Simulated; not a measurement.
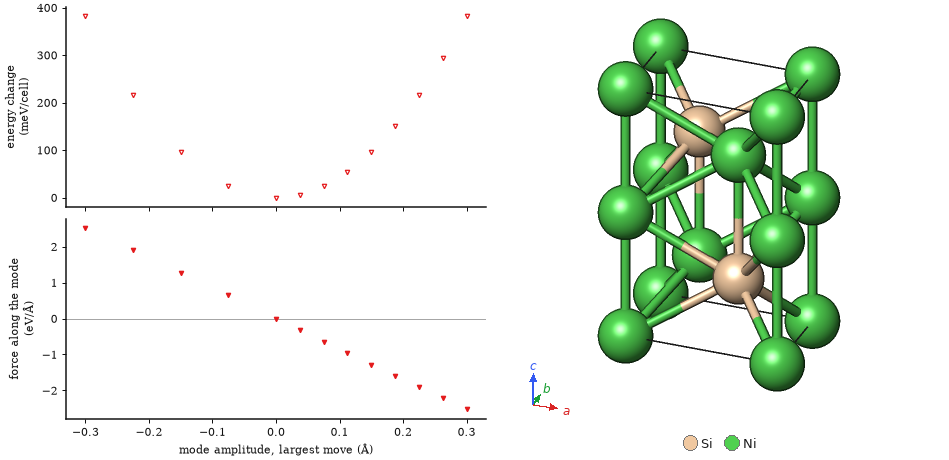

Energy change and force along the mode against mode amplitude for SiNi₂, space group P6_3/mmc (No. 194). The cell is drawn beside the plot.

The points at mode amplitude −0.225, −0.075, 0.15 and 0.3 follow from computed ones by symmetry.

The energy rises on both sides of the starting structure, which is therefore the lowest of these points. The energy change is 382.9 meV/cell at mode amplitude −0.3000 Å and 382.9 meV/cell at 0.3000 Å; the lowest computed point is at mode amplitude 0.0000 Å (0.0 meV/cell), and no other minimum shows. The force along the mode falls from 2.53 eV/Å at mode amplitude −0.3000 Å to −2.53 eV/Å at 0.3000 Å, and changes sign near 0.000 Å. The harmonic force constant k (E = k x²/2 near the start) is 8.7 eV/Å². The phonon wavenumber is 121 cm⁻¹.

Calculation: a normal mode of the cell frozen into a crystal at growing amplitude, by plane-wave density functional theory with PAW datasets, free energies less that of the undisturbed cell; scalar-relativistic. Level: r2SCAN, no spin polarisation.

```json
{"setting": "wave cutoff", "value": "500 eV"}
{"setting": "k mesh", "value": "12×12×10"}
{"setting": "occupations", "value": "Gaussian"}
{"setting": "smearing width", "value": "0.15 eV"}
{"setting": "k shift", "value": "(0, 0, 0) (mesh steps)"}
{"setting": "start", "value": "relaxed"}
```

Structure:
```
CELL_PARAMETERS angstrom
3.86955 0.00000 0.00000
-1.93477 3.35112 0.00000
0.00000 0.00000 4.92681
ATOMIC_POSITIONS crystal
Si 0.33333 0.66667 0.75000
Si 0.66667 0.33333 0.25000
Ni 0.00000 0.00000 0.00000
Ni 0.00000 0.00000 0.50000
Ni 0.33333 0.66667 0.25000
Ni 0.66667 0.33333 0.75000
```

Displacement pattern for amplitude 1 (x, y, z for each atom, in the order of the cell):
| atom | x | y | z |
| --- | --- | --- | --- |
| Si1 | 0.00 | 0.00 | 0.89 |
| Si2 | 0.00 | 0.00 | −0.89 |
| Ni3 | 0.00 | 0.00 | 0.00 |
| Ni4 | 0.00 | 0.00 | 0.00 |
| Ni5 | 0.00 | 0.00 | 1.00 |
| Ni6 | 0.00 | 0.00 | −1.00 |

Keep in mind: no spin polarisation, a magnetic state may lie lower.

Timing: 9 of the runs behind this (r2SCAN single point; inputs of 6 atoms) needed 20 to 38 s of wall time each (median 23 s), on 1 to 2 threads of Intel Xeon Platinum 8488C (Sapphire Rapids) or virtual AMD Turin (Zen 5). Launch command of the longest: `dft run input.yaml --threads 1 --pin off --max-ram 2560MiB --backend cpu --events-out ev --progress --plain --runs-dir out`. The hosts were shared with other jobs. The program was a development build.
